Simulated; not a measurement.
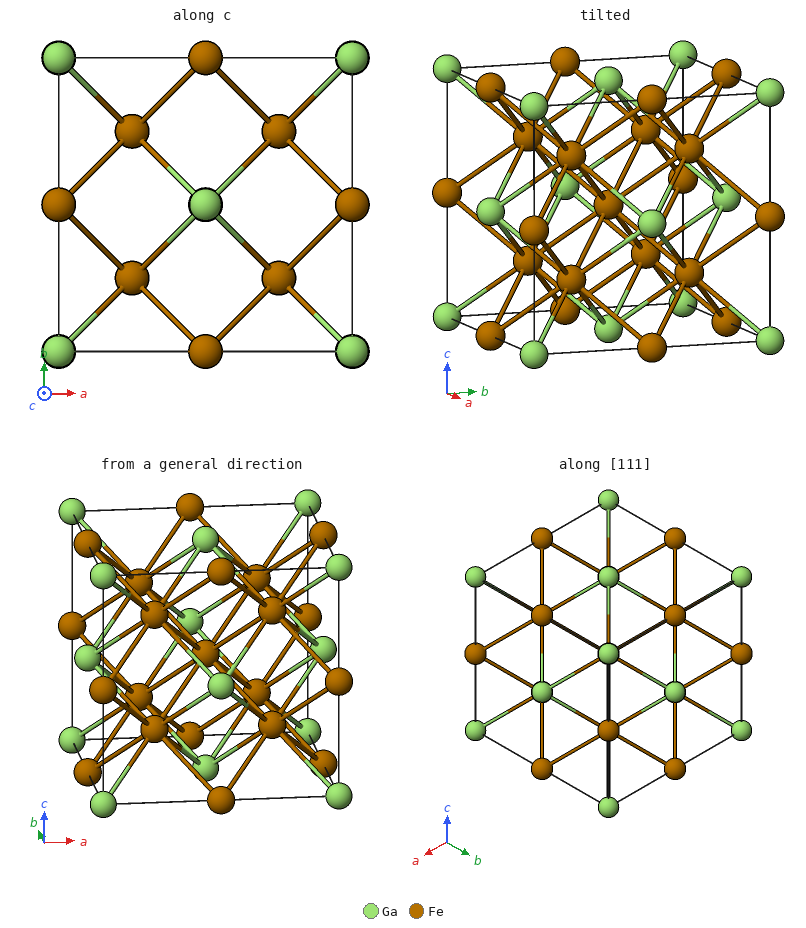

Ball-and-stick representation of a periodic structure, projected along the c axis, slightly off an axis, from a general direction and along [111]. The edges of the conventional unit cell are marked.

The box has a = 6.230 Å, b = 6.230 Å, c = 6.230 Å, α = 90.00°, β = 90.00°, γ = 90.00°.

### What is the formula unit?

GaFe$_{3}$. The cell holds 4 Ga, 12 Fe, counting shared atoms by their share.

### What lattice type does the structure have?

Face-centred cubic.

### Identify the space group.

Fm-3m (No. 225), with Ga on 4a, Fe on 4b and Fe on 8c.

### Which known structure type is this?

D0₃ (BiF₃ or Fe₃Al type).

### What is the topology of the bonding, in broad terms?

The bonds build a three-dimensional framework.

The model was built from a structure listed in the Materials Project. The cell was then strained or its atoms displaced on purpose. A calculation with the program used it as input.

At this level of theory the run's own cell isn't at rest (stretched, at -39 GPa), so its distances can differ from those at equilibrium, the more so the softer the solid.

The run behind this (4 atoms in its input) took 4 s (wall time) on 2 threads of Arm Neoverse V1, with a peak memory of 0.36 GiB. Command: `dft run input.yaml --threads 2 --pin off --max-ram 6144MiB --backend cpu --events-out ev --progress --plain --runs-dir out`. The host was shared, so the time is rough. The program was a development build.
